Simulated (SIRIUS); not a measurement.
# ZnSe (Stilleite) (F-43m) in SIRIUS: reference runs

Aim: a first look at ZnSe (Stilleite) with PBEsol, on the cell as given.

All numbers are computed with SIRIUS 7.12.0; they aren't measurements. Logs are shortened: lines on timing, memory, paths and dates and some standing lists are left out, and cuts for length are marked. The log counts tension as positive stress, the text compression.

**Experimental background.**

From “Alloy Disordering Effects on the Thermal Conductivity and Energy Gap Temperature Dependence of Cd1−xZnxSe Ternary Crystals Grown by the Bridgman Method”, 2023, pmc:10253836, for a bulk crystal of ZnSe at 300 K: band gap 2.695 ± 0.003 eV (an exciton energy, a little under the gap).

The runs below are set against these values where they give the same quantity.

**1. Starting point**

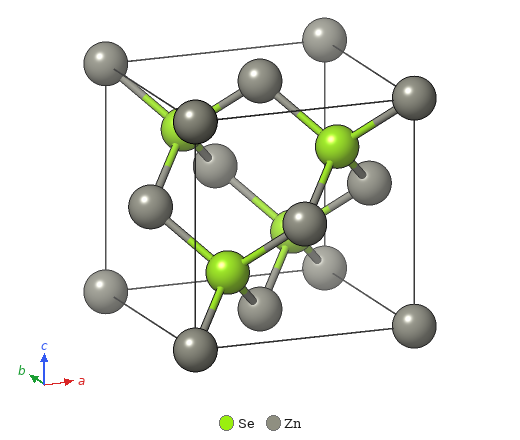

The structure, seen slightly off an axis (selenium green, zinc grey).

**2. Single point, PBEsol**

The input, sirius.json:

```json
{
  "control": {
    "processing_unit": "cpu",
    "verbosity": 2,
    "num_bands_to_print": 27,
    "print_forces": true,
    "print_stress": true
  },
  "parameters": {
    "electronic_structure_method": "pseudopotential",
    "xc_functionals": ["XC_GGA_X_PBE_SOL", "XC_GGA_C_PBE_SOL"],
    "gk_cutoff": 9.3,
    "pw_cutoff": 18.6,
    "ngridk": [8, 8, 8],
    "shiftk": [0, 0, 0],
    "smearing": "fermi_dirac",
    "smearing_width": 0.0018374661,
    "num_bands": 27,
    "num_mag_dims": 0,
    "num_dft_iter": 100,
    "energy_tol": 1e-08,
    "density_tol": 1e-06
  },
  "iterative_solver": {
    "type": "davidson",
    "min_tolerance": 1e-10
  },
  "mixer": {
    "type": "anderson",
    "beta": 0.7,
    "max_history": 8
  },
  "settings": {
    "tol_ne": 1e-10,
    "pseudo_grid_cutoff": 6.5
  },
  "unit_cell": {
    "lattice_vectors": [
      [0.0, 5.355105891965, 5.355105891965],
      [5.355105891965, 0.0, 5.355105891965],
      [5.355105891965, 5.355105891965, 0.0]
    ],
    "atom_coordinate_units": "lattice",
    "atom_types": ["Se", "Zn"],
    "atom_files": {
      "Se": "Se.json",
      "Zn": "Zn.json"
    },
    "atoms": {
      "Se": [
        [0.75, 0.75, 0.75]
      ],
      "Zn": [
        [0.0, 0.0, 0.0]
      ]
    }
  }
}
```

Potentials or basis: PseudoDojo 0.4.1 PBEsol standard (scalar relativistic).

Started as:

```
$ upf_to_json Se.upf
$ upf_to_json Zn.upf
$ OMP_NUM_THREADS=1 sirius.scf --input=sirius.json --output=out.json --task=0
```

Log:

```text
[info] SIRIUS version : 7.12.0
[info] number of MPI ranks           : 1
[info] MPI grid                      : 1 1
[info] maximum number of OMP threads : 1
[fft] FFT context for density and potential
[fft] =====================================
[fft]   comm size                             : 1
[fft]   plane wave cutoff                     : 18.6
[fft]   grid size                             : 48 48 48   total : 110592
[fft]   grid limits                           : -23 24   -23 24   -23 24
[fft]   number of G-vectors within the cutoff : 16744
[fft]   local number of G-vectors             : 16744
[fft]   number of G-shells                    : 903
[fft] FFT context for coarse grid
[fft] =====================================
[fft]   comm size                             : 1
[fft]   plane wave cutoff                     : 18.6
[fft]   grid size                             : 48 48 48   total : 110592
[fft]   grid limits                           : -23 24   -23 24   -23 24
[fft]   number of G-vectors within the cutoff : 16744
[fft]   local number of G-vectors             : 16744
[fft]   number of G-shells                    : 903
[unit cell] lattice vectors
[unit cell]   a1 :       0.0000000000      5.3551058920      5.3551058920
[unit cell]   a2 :       5.3551058920      0.0000000000      5.3551058920
[unit cell]   a3 :       5.3551058920      5.3551058920      0.0000000000
[unit cell] reciprocal lattice vectors
[unit cell]   b1 :      -0.5866536941      0.5866536941      0.5866536941
[unit cell]   b2 :       0.5866536941     -0.5866536941      0.5866536941
[unit cell]   b3 :       0.5866536941      0.5866536941     -0.5866536941
[unit cell] unit cell volume :       307.13844747 [a.u.^3]
[unit cell] 1/sqrt(omega)    :         0.05706015
[unit cell] MT volume        :         0.00000000 ( 0.00%)
[unit cell] IT volume        :       307.13844747 (100.00%)
[unit cell] number of atom types : 2
[unit cell] type id : 0 symbol : Se mt_radius :  11.970000 num_atoms : 1
[unit cell] type id : 1 symbol : Zn mt_radius :  13.110000 num_atoms : 1
[unit cell] total number of atoms : 2
[unit cell] number of symmetry classes : 2
[unit cell] number of PAW atoms : 0
[unit cell] atom id  type id  class id             position                      vector_field
[unit cell] ------------------------------------------------------------------------------------------
[unit cell]      0        0        0      0.75000   0.75000   0.75000      0.00000   0.00000   0.00000
[unit cell]      1        1        1      0.00000   0.00000   0.00000      0.00000   0.00000   0.00000
[unit cell] atom id         position (Cartesian, a.u.)
[unit cell] ---------------------------------------------
[unit cell]      0       8.032659    8.032659    8.032659
[unit cell]      1       0.000000    0.000000    0.000000
[unit cell] class id : 0 atom id : 0
[unit cell] class id : 1 atom id : 1
[unit cell] minimum bond length:     4.637658
[unit cell] total number of pseudo wave-functions: 19
[sym] space group number   : 216
[sym] international symbol : F-43m
[sym] Hall symbol          : F -4 2 3
[sym] space group transformation matrix :
[sym]   0.0000  0.5000  0.5000
[sym]  -0.5000 -0.5000  0.0000
[sym]   0.5000  0.0000  0.5000
[sym] space group origin shift :
[sym]   0.0000  0.0000  0.0000
[sym] number of space group operations  : 24
[sym] number of magnetic group operations : 24
[sym] metric tensor error: 0.0000e+00
[sym] rotation matrix error: 0.0000e+00
[sym] symmetry operations
[... list of symmetry operations ...]
[atom type] label          : Se
[atom type] --------------------------------------------------------------------------------
[atom type] symbol         : Se
[atom type] name           :
[atom type] zn             : 16
[atom type] mass           : 0
[atom type] mt_radius      : 11.97
[atom type] num_mt_points  : 1198
[atom type] grid_origin    : 0
[atom type] grid_name      : external
[atom type] number of core electrons    : 0
[atom type] number of valence electrons : 16
[... 251 lines left out ...]
[find] band gap (eV)                  :       1.16963354
[find] Efermi                         :       0.32603612
[find] iteration : 10, RMS (target) : 2.0466e-06 (1.0000e-06) , energy difference (target) : -5.7810e-11 (1.0000e-08)
[find] bands are converged : true
[find] iterative solver converged : false
[find] +------------------------------+
[find] | SCF iteration  11 out of 100|
[find] +------------------------------+
[diagonalize] iterative solver tolerance (occupied, empty): 2.04663e-07 2.04663e-07
[diagonalize] average number of iterations: 2.13793
[diagonalize] Lowest band energies
[diagonalize] ik:    0   -4.287295   -2.608535   -2.608535   -2.608535   -1.422067   -1.422067   -1.422067   -1.421888   -1.421888   -0.184983    0.062639    0.062639    0.062639    0.076270    0.076270    0.303282    0.303282    0.303282    0.346265    0.514667    0.514667    0.514667    0.661913    0.724454    0.724454    0.778194    0.778194
[diagonalize] ik:    1   -4.287295   -2.608536   -2.608535   -2.608535   -1.422067   -1.422067   -1.422067   -1.421888   -1.421888   -0.181259    0.062853    0.063224    0.063224    0.076217    0.076217    0.253774    0.297649    0.297649    0.383551    0.511735    0.524046    0.524046    0.693951    0.693951    0.694272    0.754815    0.833929
[diagonalize] ik:    2   -4.287295   -2.608536   -2.608535   -2.608535   -1.422067   -1.422064   -1.422064   -1.421887   -1.421887   -0.171585    0.064508    0.064508    0.064787    0.076271    0.076271    0.190127    0.285637    0.285637    0.401012    0.537898    0.537898    0.540772    0.684889    0.684889    0.690578    0.811906    0.927432
[diagonalize] ik:    3   -4.287295   -2.608537   -2.608536   -2.608536   -1.422067   -1.422062   -1.422062   -1.421886   -1.421886   -0.160710    0.065533    0.065533    0.071875    0.076666    0.076666    0.137053    0.275195    0.275195    0.396546    0.538226    0.538226    0.593077    0.680788    0.726116    0.726116    0.866601    0.915356
[diagonalize] ik:    4   -4.287295   -2.608538   -2.608536   -2.608536   -1.422066   -1.422061   -1.422061   -1.421886   -1.421886   -0.155759    0.065861    0.065861    0.076952    0.076952    0.082090    0.109576    0.271203    0.271203    0.393433    0.535618    0.535618    0.612070    0.700596    0.783820    0.783820    0.822391    0.835252
[diagonalize] ...
[diagonalize] ik:   24   -4.287295   -2.608537   -2.608536   -2.608536   -1.422071   -1.422059   -1.422057   -1.421889   -1.421883   -0.151377    0.065046    0.069147    0.071356    0.077377    0.079602    0.144305    0.215722    0.232398    0.451704    0.463809    0.573959    0.665909    0.680096    0.797291    0.826668    0.870211    0.899288
[diagonalize] ik:   25   -4.287295   -2.608537   -2.608537   -2.608536   -1.422068   -1.422061   -1.422056   -1.421888   -1.421883   -0.147274    0.066365    0.069658    0.073789    0.076610    0.085264    0.130381    0.196227    0.226801    0.460595    0.506472    0.567031    0.633416    0.684191    0.785737    0.821787    0.874530    0.921812
[diagonalize] ik:   26   -4.287295   -2.608537   -2.608537   -2.608536   -1.422065   -1.422063   -1.422057   -1.421888   -1.421884   -0.148843    0.066739    0.068698    0.074712    0.076102    0.083641    0.133386    0.192095    0.238130    0.471642    0.520745    0.547617    0.636174    0.660759    0.734738    0.865230    0.882964    0.900784
[diagonalize] ik:   27   -4.287295   -2.608538   -2.608536   -2.608536   -1.422072   -1.422058   -1.422055   -1.421890   -1.421882   -0.145752    0.065252    0.071010    0.072647    0.077374    0.085119    0.128735    0.211138    0.212740    0.441159    0.458504    0.638825    0.641441    0.725121    0.809640    0.823586    0.834845    0.943273
[diagonalize] ik:   28   -4.287295   -2.608537   -2.608537   -2.608536   -1.422066   -1.422063   -1.422055   -1.421888   -1.421883   -0.145658    0.066858    0.070269    0.075026    0.075172    0.087334    0.130105    0.200696    0.204198    0.500506    0.506284    0.555980    0.582262    0.730200    0.810114    0.816034    0.842264    0.950215
[find] Charges and magnetic moments
[find] --------------------------------------------------------------------------------
[find] total charge          : 36.000000
[find] Energy
[find] --------------------------------------------------------------------------------
[find] valence_eval_sum               :     -36.77310492
[find] <rho|V^{XC}>                   :     -42.11019547
[find] <rho|E^{XC}>                   :     -46.22658754
[find] <mag|B^{XC}>                   :       0.00000000
[find] <rho|V^{H}>                    :     249.62854903
[find] one-electron contribution      :    -244.29145849 (Ha),    -488.58291697 (Ry)
[find] hartree contribution           :     124.81427452
[find] xc contribution                :     -46.22658754
[find] ewald contribution             :    -164.37156484
[find] PAW contribution               :       0.00000000
[find] smearing (-TS)                 :      -0.00000000
[find] SCF correction                 :       0.00000472
[find] Total energy                   :    -330.07533163 (Ha),    -660.15066326 (Ry)
[find] Free energy (E-TS)             :    -330.07533164 (Ha),    -660.15066327 (Ry)
[find] band gap (eV)                  :       1.16963434
[find] Efermi                         :       0.32603603
[find] iteration : 11, RMS (target) : 8.9479e-07 (1.0000e-06) , energy difference (target) : -1.3699e-11 (1.0000e-08)
[find] bands are converged : true
[find] iterative solver converged : false
[find] converged after 12 SCF iterations!
[find] Charges and magnetic moments
[find] --------------------------------------------------------------------------------
[find] total charge          : 36.000000
[find] Energy
[find] --------------------------------------------------------------------------------
[find] valence_eval_sum               :     -36.77310492
[find] <rho|V^{XC}>                   :     -42.11019547
[find] <rho|E^{XC}>                   :     -46.22658754
[find] <mag|B^{XC}>                   :       0.00000000
[find] <rho|V^{H}>                    :     249.62854903
[find] one-electron contribution      :    -244.29145849 (Ha),    -488.58291697 (Ry)
[find] hartree contribution           :     124.81427452
[find] xc contribution                :     -46.22658754
[find] ewald contribution             :    -164.37156484
[find] PAW contribution               :       0.00000000
[find] smearing (-TS)                 :      -0.00000000
[find] SCF correction                 :       0.00000472
[find] Total energy                   :    -330.07533163 (Ha),    -660.15066326 (Ry)
[find] Free energy (E-TS)             :    -330.07533164 (Ha),    -660.15066327 (Ry)
[find] band gap (eV)                  :       1.16963434
[find] Efermi                         :       0.32603603
[ground_state] === stress tensor components [kbar] ===
[ground_state] === stress_kin ===
[ground_state] -108988.163092    0.000000    0.000000
[ground_state]     0.000000-108988.163092    0.000000
[ground_state]     0.000000    0.000000-108988.163092
[ground_state] === stress_har ===
[ground_state] -39853.495886    0.000000    0.000000
[ground_state]     0.000000-39853.495886    0.000000
[ground_state]     0.000000    0.000000-39853.495886
[ground_state] === stress_ewald ===
[ground_state] 52484.233142    0.000000    0.000000
[ground_state]     0.00000052484.233142    0.000000
[ground_state]     0.000000    0.00000052484.233142
[ground_state] === stress_vloc ===
[ground_state] 19536.593034    0.000000    0.000000
[ground_state]     0.00000019536.593034    0.000000
[ground_state]     0.000000    0.00000019536.593034
[ground_state] === stress_xc ===
[ground_state] -3686.578537    0.000000    0.000000
[ground_state]     0.000000-3686.578537   -0.000000
[ground_state]     0.000000   -0.000000-3686.578537
[ground_state] === stress_core ===
[ground_state] 15750.904720    0.000000    0.000000
[ground_state]     0.00000015750.904720    0.000000
[ground_state]     0.000000    0.00000015750.904720
[ground_state] === stress_nonloc ===
[ground_state] 64768.264026   -0.000000    0.000000
[ground_state]    -0.00000064768.264026    0.000000
[ground_state]     0.000000    0.00000064768.264026
[ground_state] === stress_us_nl ===
[ground_state] 64768.264026   -0.000000    0.000000
[ground_state]    -0.00000064768.264026    0.000000
[ground_state]     0.000000    0.00000064768.264026
[ground_state] === stress_total ===
[ground_state]    11.757407   -0.000000    0.000000
[ground_state]    -0.000000   11.757407    0.000000
[ground_state]     0.000000    0.000000   11.757407
[ground_state] ==== total Forces in Ha/bohr =====
[ground_state] atom:    0, force:       0.0000000      0.0000000     -0.0000000
[ground_state] atom:    1, force:      -0.0000000      0.0000000      0.0000000
[ground_state] ==== ultrasoft contribution from Qij =====
[ground_state] atom:    0, force:       0.0000000      0.0000000      0.0000000
[ground_state] atom:    1, force:       0.0000000      0.0000000      0.0000000
[ground_state] ==== non-local contribution from Beta-projector =====
[ground_state] atom:    0, force:       0.0000000      0.0000000     -0.0000000
[ground_state] atom:    1, force:       0.0000000      0.0000000      0.0000000
[ground_state] ==== contribution from local potential =====
[ground_state] atom:    0, force:       0.0000000      0.0000000      0.0000000
[ground_state] atom:    1, force:      -0.0000000      0.0000000      0.0000000
[ground_state] ==== contribution from core density =====
[ground_state] atom:    0, force:       0.0000000      0.0000000      0.0000000
[ground_state] atom:    1, force:       0.0000000      0.0000000      0.0000000
[ground_state] ==== Ewald forces from ions =====
[ground_state] atom:    0, force:       0.0000000      0.0000000      0.0000000
[ground_state] atom:    1, force:       0.0000000      0.0000000      0.0000000
[~DFT_ground_state] local op. applied: 20551
[~DFT_ground_state] evp. work count: 3114.64
[~DFT_ground_state] number of iterative solver steps: 829
```

Wall time 24 s (1 thread of AMD EPYC 9R45 (Zen 5), shared host); peak memory 0.36 GiB.

What came out:

| Quantity | Value |
| --- | --- |
| Free energy | -8981.8073 eV |
| Pressure | -1.2 GPa |
| Band gap on the k mesh | 1.17 eV |

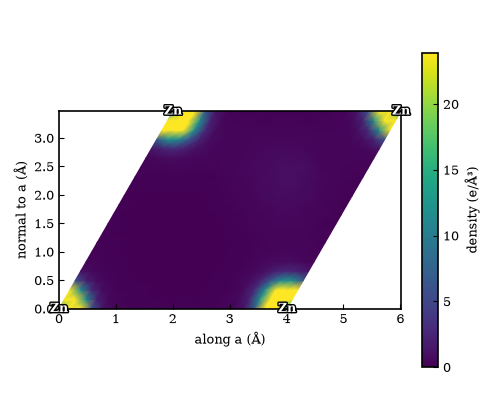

Electron density as the program wrote it (valence pseudo-density with augmentation) in the ac plane at y = 0.000 (fractional), which holds Zn.

**3. Comparison with measurements**

Step 2. A measured gap of ZnSe is 2.695 eV (an exciton energy, a little under the gap; 300 K; “Alloy Disordering Effects on the Thermal Conductivity and Energy Gap Temperature Dependence of Cd1−xZnxSe Ternary Crystals Grown by the Bridgman Method”, 2023, pmc:10253836); the calculated 1.17 eV misses it by -1.53 eV. So large a miss can be the level of theory's own, or it may mean another phase, state or a wrong row. Spin-orbit coupling on Se is left out. The value is that of PBEsol on a finite k mesh, which can miss the band edges, without temperature or zero-point motion. Semilocal functionals fall short of measured gaps as a rule.
